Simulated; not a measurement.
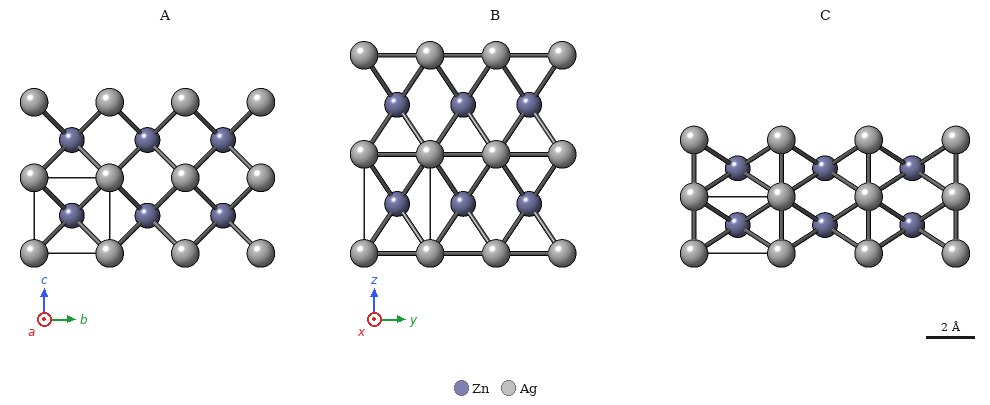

A crystal of ZnAg (Pm-3m): the ratio of the cell's length along z to its lengths across, counted as 1 for the reference, is changed at fixed volume (a tetragonal or Bain path), with the atoms kept at their fractional coordinates. x, y and z are the Cartesian axes of the input. Style: ball-and-stick. Shown: the cell of the calculation, repeated 2 × 3 × 2 with one cell outlined, along the a axis.

Computed with DFT PBEsol, scalar-relativistic, plane waves, PAW. Settings: plane-wave cutoff 420 eV; k-point mesh 16 × 16 × 16; occupations gaussian; smearing width 0.15 eV; no spin polarisation. Energies (free energies at the smearing named) are counted from the cell as listed in its source, which wasn't relaxed.

Question: Order these geometries by energy, lowest first.

Answer: Lowest first: A (the relative ratio 1.00, 0 meV/atom), B (the relative ratio 1.50, 25 meV/atom), C (the relative ratio 0.65, 424 meV/atom). Over the whole scan: of the computed points the lowest is at the relative ratio 1.00, 0 meV/atom. The end points stand at 424 meV/atom (0.65) and 25 meV/atom (1.50). The unrelaxed reference is under a pressure of −3.9 GPa. The distortion takes the space group from Pm-3m to P4/mmm. At the relative ratio 1.50 the cell of the drawing goes a 3.156 → 2.757 Å, b 3.156 → 2.757 Å, c 3.156 → 4.136 Å.

Cost: 13 of the runs behind this (PBEsol single point; inputs of 2 atoms) needed 5.3 to 17 s of wall time each (median 11 s), on one thread of Arm Neoverse V2. Launch command: `dft run input.yaml --threads 1 --pin off --max-ram 2560MiB --backend cpu --events-out ev --progress --plain --runs-dir out`. The hosts were shared, so the times are rough. The program was a development build.
